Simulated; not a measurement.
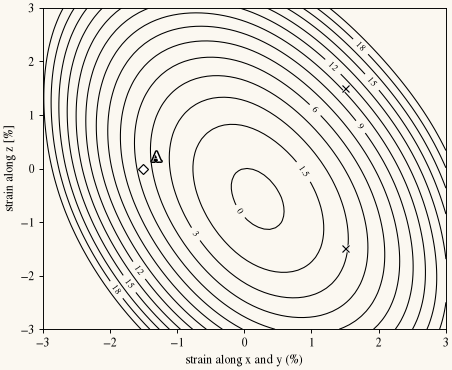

AlAgS₂ (P3m1, No. 156; 4 atoms in the cell). The cell is strained homogeneously, by one strain along x and y and another along z, with fractional coordinates fixed (x along [1 0 0], z along [0 0 1] of the conventional cell). The first coordinate is: strain along x and y; the second: strain along z. Grid: 5 × 5 points. At 2 points there is no value. All energies are given in meV/atom relative to the lowest grid point. The reference cell is the one listed in the database, not relaxed at this level. The calculation used DFT PBEsol, scalar-relativistic, plane waves, PAW. Settings: cutoff 420 eV, k-mesh 9×9×4 in the order of the run's cell vectors, gaussian smearing 0.05 eV, no spin polarisation.

The picture shows contour lines labelled in meV/atom (none above 19.5), crosses at grid points without a value, the point A. Between grid points the surface is interpolated.

**Which way does the force act at A, and how strong is it?**

A, at strain along x and y = −1.5 %, strain along z = 0.0 %, is not a stationary point. The computed force is 7.1 meV/atom for each 1 % towards larger values of strain along x and y and 0.93 meV/atom for each 1 % towards larger values of strain along z.
